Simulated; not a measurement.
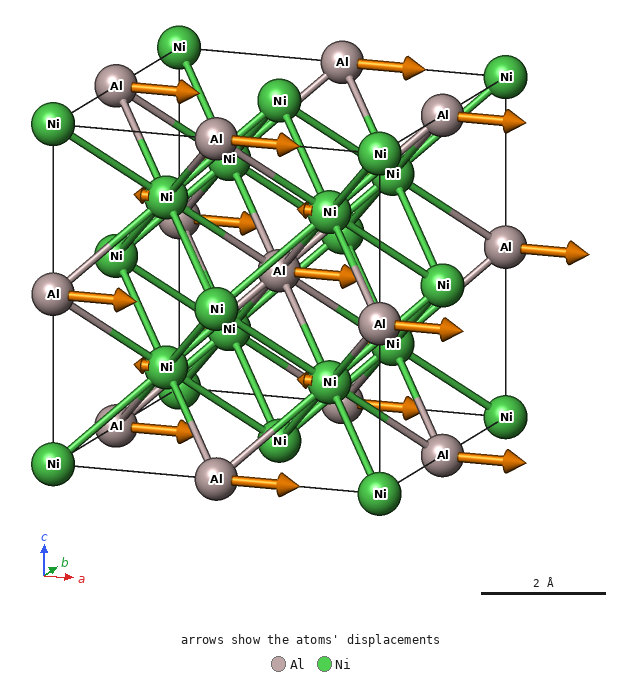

One vibrational mode of a crystal of AlNi$_{3}$ at the zone centre. The orange arrows give the relative displacements of the atoms. The picture is a ball-and-stick view of the conventional cell (4 times the calculation's cell), seen slightly off an axis. Lengths and directions refer to the drawn axes.

Level of theory: DFT PBE, scalar-relativistic, plane waves, PAW. Set-up: plane-wave cutoff 420 eV; k-point mesh 14 × 14 × 14; occupations fermi dirac; smearing width 0.15 eV; no spin polarisation.

The frequencies depend somewhat on the k-mesh and the smearing.

Describe the mode and give its frequency.

This is the T₁u mode (triply degenerate; one member of the set is drawn) at 9.5 THz, the highest optical level, infrared-active by symmetry. The Ni (4a) atoms hardly move; the Al sublattice moves against the Ni (8c) sublattice, along a; the kinetic energy is shared as Al 79 %, Ni 21 %. In this calculation the crystal has no gap, so free carriers would screen its infrared response.

Limits of the set-up: an element that often carries a moment was run without spin polarisation.

The PBE phonon run behind this took 3.3 min (wall time) on one thread of Arm Neoverse V1, with a peak memory of 1.4 GiB. Command: `dft run input.yaml --threads 1 --pin off --max-ram 2560MiB --backend cpu --events-out ev --progress --plain --runs-dir out`. The host was shared with other jobs. The program was a development build.
